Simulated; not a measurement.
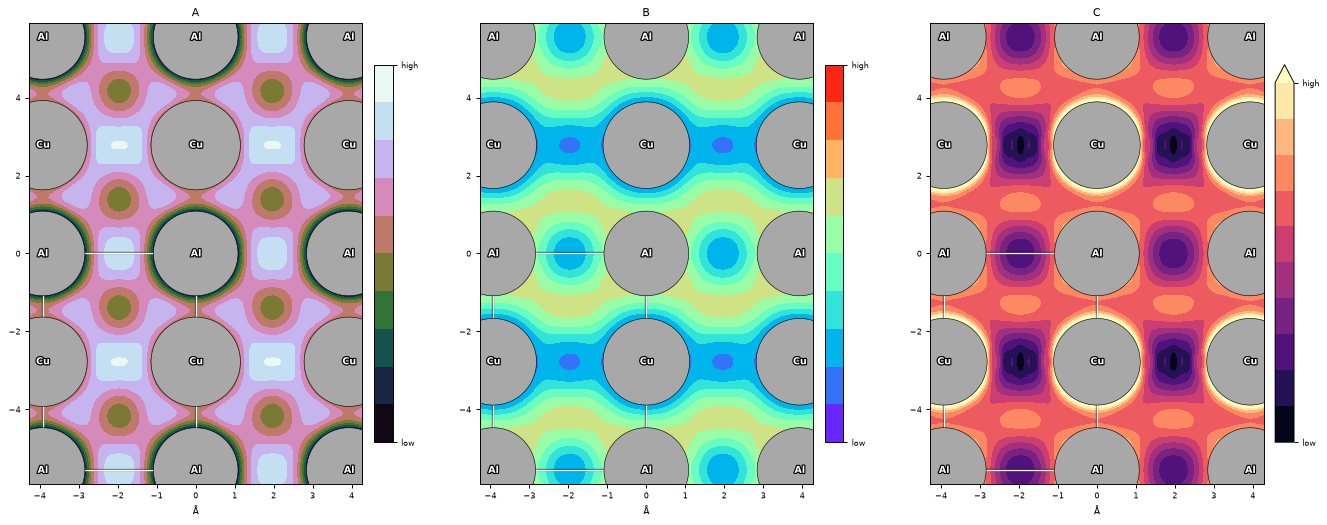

Al3Cu: 3 fields on the (101) plane of the conventional cell, with unlabelled colour scales. Grey discs cover the atomic cores.

Space group Pm-3m; a cell that goes back to a database of computed crystals (as listed there, or changed since), not necessarily the ambient phase; computed pressure about −5 GPa in this cell; computed without spin polarisation.

These are results of DFT LDA, scalar-relativistic, plane waves, PAW, not measurements.

Question: Match the panels to the quantities (electron localisation function, electrostatic potential energy of an electron and valence pseudo-density).

Answer: Panel A: electrostatic potential energy of an electron (low next to the atoms, rising into the space between them). Panel B: electron localisation function. Panel C: valence pseudo-density. From the grid: Al–Cu (2.78 Å): ρ is about 0.21 e/Å³ halfway; the ELF is about 0.40 at the midpoint.

Timing: the LDA single point behind this (4 atoms in its input) took 44 s (wall time) on one thread of Arm Neoverse V1, with a peak memory of 0.42 GiB. The host was shared with other jobs. The program was a development build.
